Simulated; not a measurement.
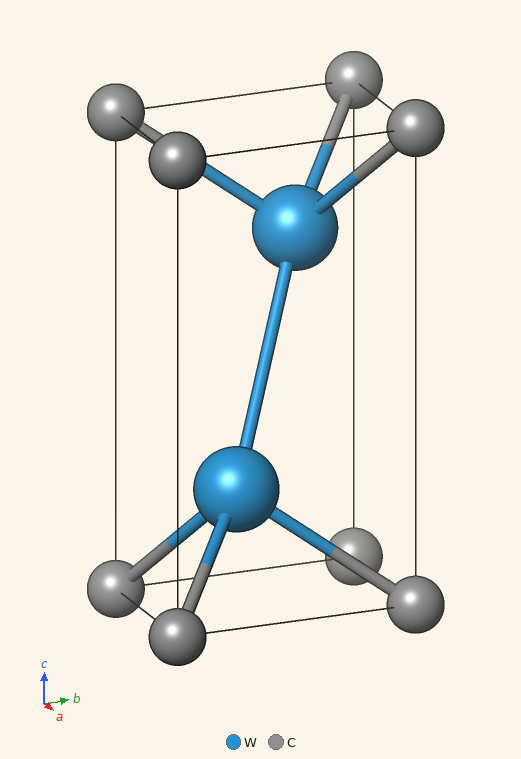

The structure above is drawn in ball-and-stick style and viewed slightly off an axis. The frame is the conventional unit cell; atoms at its boundary are shown with their periodic copies.

Connected in the drawing: C–W up to 2.69 Å, W–W up to 2.98 Å (cut-off distances).

> Read off the composition.

W$_{2}$C. The cell holds 2 W, 1 C, counting shared atoms by their share.

> Give the crystal system and centring.

Primitive hexagonal lattice; the crystal system is trigonal.

> Name the space group.

P-3m1 (No. 164), with W on 2d and C on 1a.

Starting structure: a structure listed in the Materials Project. Earlier steps of the study may have refined or changed the cell and positions. The program was used for an electronic-structure calculation on it.

At this level of theory the cell isn't at rest (stretched, at -24 GPa), so its distances can differ from those at equilibrium, the more so the softer the solid.

The LDA+D3(BJ) single point behind this (3 atoms in its input) took 2.7 s of wall time on one thread (processor not recorded). Launch command: `dft run input.yaml --threads 1 --pin off --max-ram 1331MiB --backend cpu --events-out ev --progress --plain --runs-dir out`. The program was a development build.
